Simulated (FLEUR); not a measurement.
System: TiAl, space group P-6m2 (No. 187).

Starting cell:
```cif
data_structure
_symmetry_space_group_name_H-M 'P 1'
_symmetry_Int_Tables_number 1
_cell_length_a 2.8673
_cell_length_b 2.8673
_cell_length_c 4.6781
_cell_angle_alpha 90.000
_cell_angle_beta 90.000
_cell_angle_gamma 120.000
_cell_volume 33.31
loop_
_atom_site_label
_atom_site_type_symbol
_atom_site_fract_x
_atom_site_fract_y
_atom_site_fract_z
_atom_site_occupancy
Ti1 Ti 0.00000 0.00000 0.00000 1
Al1 Al 0.33333 0.66667 0.50000 1
```

How it was computed, with FLEUR MaX-R8.1 (later development tree): all-electron LAPW DFT, no spin polarisation; energies at scaled volumes of the given cell, shape and fractions fixed, counted from the fit's minimum, third-order Birch-Murnaghan fit. Level: PBEsol.

- k mesh: 11×11×6
- occupations: Fermi–Dirac
- smearing width: 0.05 eV
- potentials: all electron
- program settings: basis FLAPW, kmax 4.3 1/bohr

Predict the energy against volume. The volume takes the values 15.65, 15.99, 16.32, 16.65, 16.99, 17.32, 17.65 Å³/atom.

A third-order Birch–Murnaghan fit gives V0 = 16.21 Å³/atom, B0 = 112 GPa and B′ = 3.8. The energy is 7.07 meV/atom at volume 15.65 Å³/atom and 38.92 meV/atom at 17.65 Å³/atom; the lowest computed point is at volume 16.32 Å³/atom (0.25 meV/atom).

```
volume (Å³/atom)  energy (meV/atom)
           15.65               7.07
           15.99               1.11
           16.32               0.25
           16.65               4.01
           16.99              11.96
           17.32              23.72
           17.65              38.92
```

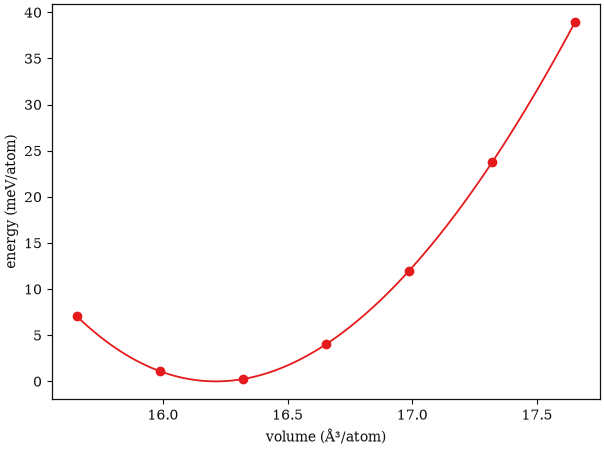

Caveats: the atomic fractions, and in a volume scan the shape, are frozen while scaling, which makes layered, chain and framework solids too stiff.
